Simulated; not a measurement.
Geometry relaxation, with input and output: Nb2CS2 (part 1 of 2)

System: Nb2CS2 (5 atoms in the cell).
Method: DFT PBE, scalar-relativistic, plane waves, PAW, spin-polarised.

The structure derives from an entry of the Crystallography Open Database.

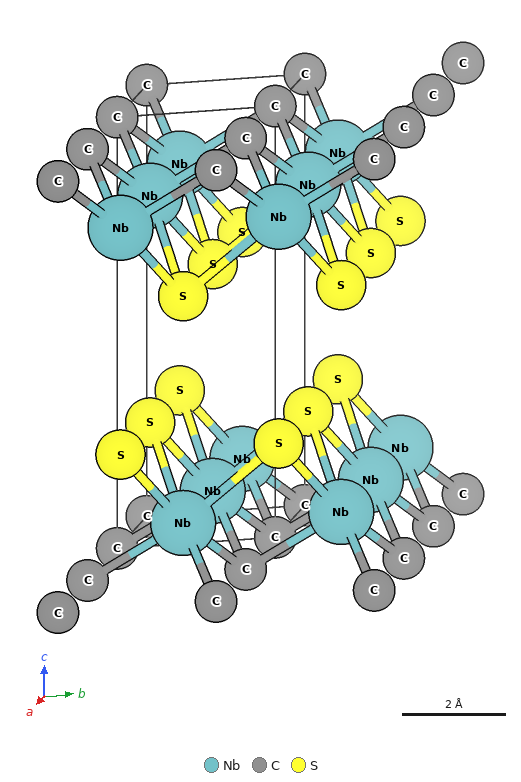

**Figure 1.** The starting structure (ball-and-stick view of the cell of the calculation, repeated 3 × 2 × 1, seen slightly off an axis). An atom can appear more than once, as a periodic image. Near neighbours in the periodic cell (some may lie outside the picture): Nb has 3 C at 2.24 Å and 3 S at 2.50 Å; C has 6 Nb at 2.24 Å; S has 3 Nb at 2.50 Å.

**Input**
```yaml
crystal:
  lattice:
    - [3.2690007038, 0.0, 0.0]
    - [-1.6345003519, 2.8310376545, 0.0]
    - [0.0, 0.0, 8.5469984943]
  atoms:
    - { symbol: Nb, position: [0.3333333333, 0.6666666667, 0.141], spin: 0.05 }
    - { symbol: Nb, position: [0.6666666667, 0.3333333333, 0.859], spin: -0.05 }
    - { symbol: C, position: [0.0, 0.0, 0.0] }
    - { symbol: S, position: [0.3333333333, 0.6666666667, 0.667] }
    - { symbol: S, position: [0.6666666667, 0.3333333333, 0.333] }
basis:
  ecutwfc: 420
  ecutrho_ratio: 4
kpoints:
  mp_grid: { grid: [8, 8, 4] }
hamiltonian:
  xc: pbe
scf:
  occupations: { method: gaussian, width: 0.05 }
  lower_state_search: "off"
output:
  forces: true
  stress: true
  eigenvalues: true
  populations: true
magnetization:
  spin_polarized: true
relax:
  f_tol: 0.015
  max_steps: 40
  cell: { stress_tol: 0.15, fix: [volume] }
checkpoint:
  read: start.run
  write: ck
  compress: false
  write_wavefunctions: false
  write_every: 100000
```

Hardware: 4 threads of Arm Neoverse V1, 24 GiB of memory available, shared host.

Run as:
```bash
dft run input.yaml --threads 4 --pin off --max-ram 8192MiB --backend cpu --events-out ev --progress --plain --runs-dir out
```

**The program's output**
```
Warning: checkpoint.read: spin seed differs: saved 7d18abe1209a…, current b77cb7f8fbca…; the loaded state replaces the seed-built initial guess (but the starting_ns of a DFT+U solve that opens without the state's occupation matrices), so the run may converge into the producing seed's basin, or, where the symmetry group that follows from this deck's starting moments and starting_ns does not hold the saved magnetisation, lose that magnetisation at its first build. Where atoms have moved since the state was saved, this difference can also decide whether moments are moved with them. A self-consistent run of this deck without the state starts from its starting moments and, under a DFT+U term, its starting_ns
Engine: dft, aarch64-unknown-linux-gnu
Pseudopotentials: kind: paw
Pseudopotential: Nb, paw, valence charge 13, recommended cutoff 420 eV (normal), Nb.paw
Pseudopotential: C, paw, valence charge 4, recommended cutoff 420 eV (normal), C.paw
Pseudopotential: S, paw, valence charge 6, recommended cutoff 420 eV (normal), S.paw
Functional definition: PBE
  parameter kappa = 0.804
  parameter beta = 0.06672455060314922
  exchange = pbe_x(kappa = kappa, mu = beta*pi^2/3)
  correlation = pbe_c(beta = beta)
Crystal: 5 atoms, lattice volume = 79.100 Å³
Basis set: ecut = 420 eV, 1565 PW (Γ), exchange–correlation on 48×48×120 points (8 copies of the dense FFT grid, shifted against one another)
Bands: 27, of which v1, the nominal top of the filled ones, is band 21 counted from 1 (20 counted from 0)
Symmetry: 6 space group operations
Space group: P3m1 (ITA 156), of the structure as read, at distance tolerance 4.3e-5 Å
Magnetic group: BNS 164.87 (UNI 1317), of the structure as read, at distance tolerance 4.3e-5 Å
k-points: 35 of 256 (time reversal used)
Non-local potential: Nb, projectors of the file, l = 0: 3, l = 1: 2, l = 2: 2, l = 3: 1
Non-local potential: C, projectors of the file, l = 0: 2, l = 1: 2, l = 2: 1
Non-local potential: S, projectors of the file, l = 0: 2, l = 1: 2, l = 2: 2
PAW form: soft (Blöchl's): semilocal exchange-correlation on the pseudo side does not see the compensation charge
PAW one-centre angular grid: Nb, 590 points (default); XC on 64 Gauss nodes
PAW one-centre angular grid: C, 110 points (default); XC on 64 Gauss nodes
PAW one-centre angular grid: S, 110 points (default); XC on 64 Gauss nodes
Initial density: read from a saved state, or passed on in memory by an earlier SCF of this step, an earlier step, the calling program or the single point that the run made first
Stability of the state it starts from, as read at its close in the collinear treatment: not read negative (a value of 1 − χ₀K of 0.58, by a stability probe under the symmetry group of the SCF that read it); its run was given moments
Starting moments: Σ|m| = 0.1 μB on 2 of 5 sites; this step starts from the density that it was given
Initial wavefunctions: pseudopotential atomic-orbital guess
Functional: x = pbe(κ = 0.804, μ = 0.2195149727645171), c = pbe(β = 0.06672455060314922)
iter 1 solved again at ethr=1.44e-7 eV; its pass at ethr=3.10e-3 eV (dr2=6.06e-5 eV) is discarded
SCF iter   1: F=—  HF=-11164.118154 eV  |F-HF|=—  |Δ(HF+E_count)|=         —  Δρ=8.79e-7 (↑8.79e-7 ↓7.42e-7)  dr2=7.03e-9  dr2_m=8.12e-12  M=-0.000 μB ∫|m|=0.000 μB  β_m=0.30  ethr=1.44e-7  ⟨swp⟩=3.4  Hψ=14020  notcnv=0
eigensolver tolerance schedule: the retry pair's looser diagonalisation over-reported the residual by 8618.63 of it (diagonalisation noise at 0.67 of the residual, at the tolerance the schedule requests for it); recorded, not acted on — ethr = c·dr2/N_el stays at c = 1.0e-1
preconditioner: auto → Kerker (q_TF=auto, 2.455 Å⁻¹)  [metal: Δε(μ)=0.024 eV  Ē_g=7.606 eV  σ=0.050 eV  W_gap=0.27  n_scr=24 (ndim 8)  ℏωp=21.3 eV  f_vac=0.011  D(μ)=2.92/eV (n_scr^D=24)]
spin=Collinear: Kerker preconditioning applied to the charge; magnetization (m = ρ↑ − ρ↓) channel mixes plain (no charge-response kernel on spin).
SCF iter   2: F=-11164.118154 eV  HF=-11164.118154 eV  |F-HF|=1.09e-9  |Δ(HF+E_count)|=   2.15e-8  Δρ=4.39e-7 (↑4.39e-7 ↓3.61e-7)  dr2=1.54e-9  dr2_m=5.19e-12  M=-0.000 μB ∫|m|=0.000 μB  ethr=1.67e-11  ⟨swp⟩=7.5  Hψ=8119  notcnv=0
WARN: the starting moments were not kept: the SCF closed with an absolute magnetisation of 5.0e-6 μB, where they sum to 0.1 μB in size (2 sites). That is at most 0.1 of that sum. Measured as dr2_m measures the in/out step, that magnetisation stands 1.7e-12 eV from none, at or under the dr2_threshold of 1.0e-7 eV: it is no larger than a step whose dr2_m would equal this threshold. The system may hold no moment; this SCF shows only that its start led to no more than that. This SCF took its magnetisation from a saved state (the deck's checkpoint.read, a session's seed or a resume), or from the single point or search that the run made first, and not from the starting moments. Where the run's atoms have moved since that state, how it is taken is a key of its own (checkpoint.density_extrapolation: follow_atoms, where typed, takes the whole of its magnetisation to them with its atoms, but for some exceptions; the density_extrapolation keyword of a session's seed is the same key). To be rid of a resumed run's state, run its deck in a fresh run directory. To be rid of the state of a single point that the run made first, give starting moments in the input or, where a deck that gives them still makes one, type scf.lower_state_search: off. To try another start, run it without that state.
SCF 1 converged in 2 iterations: F = -11164.118154 eV  dr2 = 1.54e-9
  greatest PAW one-centre occupation: 0.998 electrons in one spin orbital (limit 2), on the Nb atom at site 0 (counted from 0), in its partial waves of l = 0
relax step   1: F+E_penalty+E_count = -11164.11815378 eV  Δ(F+E_penalty+E_count) = +0.000e0 eV  max|allowed force component| = 2.039e-1 eV/Å  Δτ_max = 0.0000 Å  P = +0.978 GPa  Ω = 79.100 Å³  fix = [volume]  reactions: volume +0.978 GPa  (2 SCF iters, dr2 threshold 1.00e-7 eV, accepted)
Initial density: handed on by an earlier stage of this run
Initial wavefunctions: those handed on with the density
iter 1 solved again at ethr=9.47e-5 eV; its pass at ethr=3.10e-3 eV (dr2=3.98e-2 eV) is discarded
SCF iter   1: F=—  HF=-11164.110920 eV  |F-HF|=—  |Δ(HF+E_count)|=         —  Δρ=3.14e-3 (↑3.14e-3 ↓3.14e-3)  dr2=3.96e-2  dr2_m=6.35e-6  M=0.000 μB ∫|m|=0.001 μB  β_m=0.30  ethr=9.47e-5  ⟨swp⟩=1.3  Hψ=9874  notcnv=0
preconditioner: auto → Kerker (q_TF=auto, 2.455 Å⁻¹)  [metal: Δε(μ)=0.015 eV  Ē_g=7.707 eV  σ=0.050 eV  W_gap=0.17  n_scr=24 (ndim 8)  ℏωp=21.3 eV  f_vac=0.018  D(μ)=3.20/eV (n_scr^D=36)]
spin=Collinear: Kerker preconditioning applied to the charge; magnetization (m = ρ↑ − ρ↓) channel mixes plain (no charge-response kernel on spin).
SCF iter   2: F=—  HF=-11164.107242 eV  |F-HF|=—  |Δ(HF+E_count)|=   3.68e-3  Δρ=2.07e-3 (↑2.07e-3 ↓2.07e-3)  dr2=1.44e-2  dr2_m=3.39e-6  M=0.000 μB ∫|m|=0.001 μB  β_m=0.55  ethr=9.44e-5  ⟨swp⟩=1.0  Hψ=1890  notcnv=0
SCF iter   3: F=—  HF=-11164.105045 eV  |F-HF|=—  |Δ(HF+E_count)|=   2.20e-3  Δρ=5.31e-4 (↑5.31e-4 ↓5.31e-4)  dr2=7.66e-4  dr2_m=1.84e-7  M=0.000 μB ∫|m|=0.000 μB  β_m=0.77  ethr=3.43e-5  ⟨swp⟩=2.4  Hψ=2624  notcnv=0
SCF iter   4: F=—  HF=-11164.105008 eV  |F-HF|=—  |Δ(HF+E_count)|=   3.70e-5  Δρ=1.53e-4 (↑1.53e-4 ↓1.53e-4)  dr2=1.14e-4  dr2_m=2.11e-9  M=0.000 μB ∫|m|=0.000 μB  β_m=0.79  ethr=1.82e-6  ⟨swp⟩=2.1  Hψ=2670  notcnv=0
SCF iter   5: F=—  HF=-11164.105009 eV  |F-HF|=—  |Δ(HF+E_count)|=   1.32e-6  Δρ=6.43e-5 (↑6.43e-5 ↓6.43e-5)  dr2=3.69e-5  dr2_m=8.32e-10  M=0.000 μB ∫|m|=0.000 μB  β_m=0.86  ethr=2.72e-7  ⟨swp⟩=2.0  Hψ=2624  notcnv=0
SCF iter   6: F=—  HF=-11164.105015 eV  |F-HF|=—  |Δ(HF+E_count)|=   5.78e-6  Δρ=2.33e-5 (↑2.33e-5 ↓2.33e-5)  dr2=4.79e-6  dr2_m=2.20e-11  M=0.000 μB ∫|m|=0.000 μB  β_m=0.93  ethr=8.78e-8  ⟨swp⟩=2.1  Hψ=2492  notcnv=0
SCF iter   7: F=—  HF=-11164.105016 eV  |F-HF|=—  |Δ(HF+E_count)|=   1.02e-6  Δρ=6.59e-6 (↑6.59e-6 ↓6.59e-6)  dr2=1.19e-6  dr2_m=2.40e-12  M=0.000 μB ∫|m|=0.000 μB  β_m=0.96  ethr=1.14e-8  ⟨swp⟩=2.0  Hψ=2759  notcnv=0
SCF iter   8: F=-11164.105016 eV  HF=-11164.105016 eV  |F-HF|=7.01e-8  |Δ(HF+E_count)|=   9.08e-9  Δρ=2.60e-6 (↑2.60e-6 ↓2.60e-6)  dr2=9.44e-8  dr2_m=7.19e-14  M=-0.000 μB ∫|m|=0.000 μB  ethr=1.19e-9  ⟨swp⟩=5.0  Hψ=7022  notcnv=0
the starting moments were not kept: the SCF closed with an absolute magnetisation of 2.4e-7 μB, where they sum to 0.1 μB in size (2 sites). That is at most 0.1 of that sum. Measured as dr2_m measures the in/out step, that magnetisation stands 5.5e-15 eV from none, at or under the dr2_threshold of 5.0e-7 eV: it is no larger than a step whose dr2_m would equal this threshold.
SCF 2 converged in 8 iterations: F = -11164.105016 eV  dr2 = 9.44e-8
  greatest PAW one-centre occupation: 0.998 electrons in one spin orbital (limit 2), on the Nb atom at site 1 (counted from 0), in its partial waves of l = 0
relax step   2: F+E_penalty+E_count = -11164.10501587 eV  Δ(F+E_penalty+E_count) = +1.314e-2 eV  max|allowed force component| = 4.382e-1 eV/Å  Δτ_max = 0.0625 Å  P = +5.064 GPa  Ω = 79.100 Å³  energy of the carried Pulay correction = +3.265e-15 eV  fix = [volume]  (8 SCF iters, dr2 threshold 5.00e-7 eV, rejected (line search))
Basis set: ecut = 420 eV, 1577 PW (Γ), exchange–correlation on 48×48×120 points (8 copies of the dense FFT grid, shifted against one another)
iter 1 solved again at ethr=3.42e-5 eV; its pass at ethr=3.10e-3 eV (dr2=1.44e-2 eV) is discarded
```

Run time: the PBE fixed-volume relaxation behind this (5 atoms in its input) needed 19 s of wall time on 4 threads of Arm Neoverse V1. The machine was shared with other jobs. The program was a development build.
